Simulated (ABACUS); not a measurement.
**A series of single points on BN**

System: BN (F-43m, 2 atoms in the cell).
Method: Kohn-Sham DFT of a periodic cell, PBE, PseudoDojo NC SR 0.4.1 PBE standard, no spin polarisation (ABACUS 3.10.1).

The 7 runs differ only in the geometry, by an even scaling of the cell at fixed fractional positions. The structure derives from a Materials Project entry.

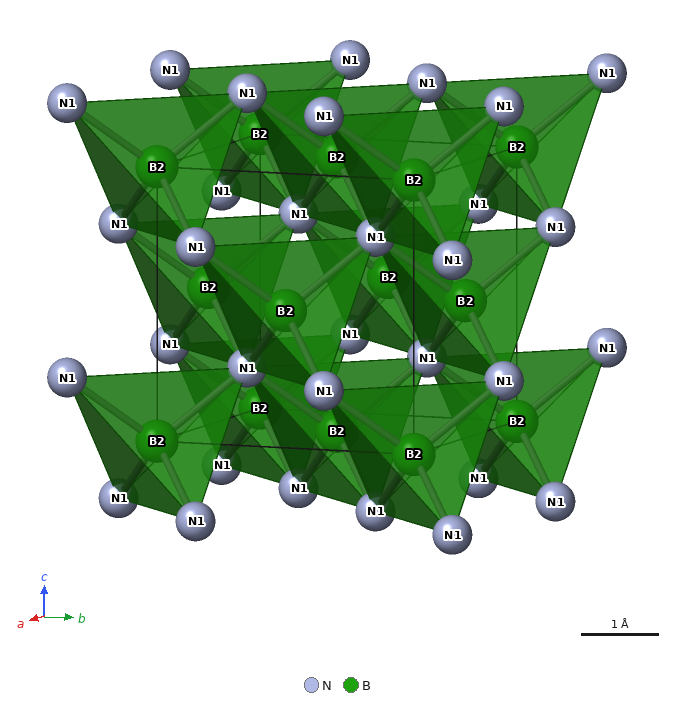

Figure 1. The structure of run 4 (polyhedral view of the cell 4 times as large as that of the calculation, set on its symmetry axes, seen slightly off an axis; polyhedra are completed across the faces of the cell; atoms are numbered from 1 in the order of the input).

## Input file of run 4
```
INPUT_PARAMETERS
suffix              BN
calculation         scf
basis_type          lcao
pseudo_dir          ./
orbital_dir         ./
symmetry            1
dft_functional      pbe
ecutwfc             100
pseudo_rcut         10
nspin               1
nbands              8
ks_solver           genelpa
smearing_method     fd
smearing_sigma      0.00367493
scf_thr             1e-07
scf_nmax            100
mixing_type         broyden
mixing_beta         0.7
cal_force           1
cal_stress          1
out_mul             1
```

## File STRU of run 4
```
ATOMIC_SPECIES
N 14.0070 N.upf
B 10.8100 B.upf

NUMERICAL_ORBITAL
N_confined-atom_6au_2s2p1d.orb
B_confined-atom_7au_2s2p1d.orb

LATTICE_CONSTANT
1.8897261246

LATTICE_VECTORS
0.0000000000 1.8130010000 1.8130010000
1.8130010000 0.0000000000 1.8130010000
1.8130010000 1.8130010000 0.0000000000

ATOMIC_POSITIONS
Direct

N
0.0
1
0.2500000000 0.2500000000 0.2500000000 1 1 1

B
0.0
1
0.0000000000 0.0000000000 0.0000000000 1 1 1
```

## File KPT of run 4
```
K_POINTS
0
Gamma
13 13 13 0 0 0
```

Command:
```bash
OMP_NUM_THREADS=1 mpirun -np 4 abacus > log
```

Run 2 differs from it as follows:
```diff
-0.0000000000 1.8130010000 1.8130010000
-1.8130010000 0.0000000000 1.8130010000
-1.8130010000 1.8130010000 0.0000000000
+0.0000000000 1.7884979828 1.7884979828
+1.7884979828 0.0000000000 1.7884979828
+1.7884979828 1.7884979828 0.0000000000
```

## Results, with one run withheld

| run | volume per atom (Å³) | free energy per atom, from the lowest run given (meV) | pressure (GPa) | gap on the mesh (eV) |
| --- | --- | --- | --- | --- |
| 1 | 5.602 | 28.04 | 26.07 | 4.70 |
| 2 | 5.721 | ? | ? | ? |
| 3 | 5.840 | 3.07 | 8.08 | 4.64 |
| 4 | 5.959 | 0.00 | 0.30 | 4.62 |
| 5 | 6.078 | 2.45 | −6.78 | 4.59 |
| 6 | 6.198 | 9.92 | −13.20 | 4.56 |
| 7 | 6.317 | 21.95 | −19.05 | 4.53 |

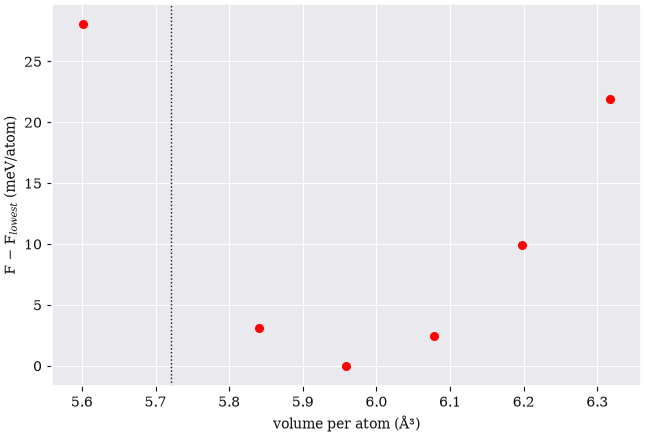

Figure 2. Free energy per atom of the runs given; the dotted line marks run 2.

Estimate the energy of run 2 from the others.

A cubic polynomial in V^(−2/3) (the Birch–Murnaghan form), fitted to the 6 runs given, misses them by at most 0.02 meV per atom. With x = V^(−2/3) − 0.30315 Å⁻², it reads F = 0.13742 − 307.76 x + 1.6751e+05 x² − 41728 x³ (meV per atom). At run 2 it gives 12.21 meV per atom, and the run itself gives 12.22. The slope of the fit gives a pressure −dF/dV of 16.66 GPa there, and the run prints 16.65 GPa. The fit has its minimum at 5.964 Å³ per atom, where V d²F/dV² gives 370 GPa: the bulk modulus at this level, since symmetry fixes the shape and the positions. The gap on the mesh goes, without turning, from 4.70 eV in run 1 to 4.53 eV in run 7; run 2 has 4.67 eV. These are gaps of this functional on this mesh, which can miss the band edges; they aren't the measured gap.

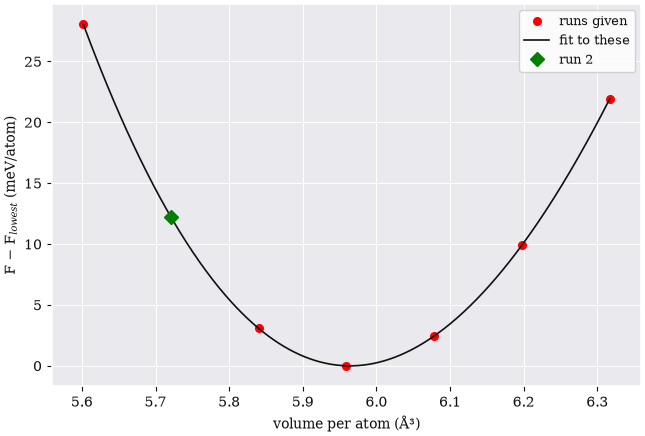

Figure 3. The fit and the withheld run.

## Some lines of the output (run 2)
```
[...]
 E_Fermi        1.0358601305         14.0936001062
 E_Fermi        0.9616210683         13.0835258461
 E_Fermi        1.1248071161         15.3037859302
 E_Fermi        0.9549369852         12.9925842300
 E_Fermi        0.9549353492         12.9925619705
 E_Fermi        0.9548927321         12.9919821358
 E_Fermi        0.9549095532         12.9922109981
 E_Fermi        0.9549079674         12.9921894225
 E_KS(sigma->0) -26.7873852349       -364.4610737162
 E_Fermi        0.9549078181         12.9921873914
 final etot is -364.46107372 eV
 EFERMI = 12.992187391 eV
 TOTAL-PRESSURE: 166.466987 KBAR
 !FINAL_ETOT_IS -364.4610737161962106 eV
```

Notes: Points of doubt noted for this run: home made orbitals.

Wall times with 2 atoms in the input: PBE equation of state (6 runs), 3.4 to 4.1 s each; PBE single point, 4.3 s. They ran on 4 MPI ranks of Intel Xeon Platinum 8581C (Emerald Rapids). Each time covers all that its run computed. The hosts were shared with other jobs, which can slow a run.
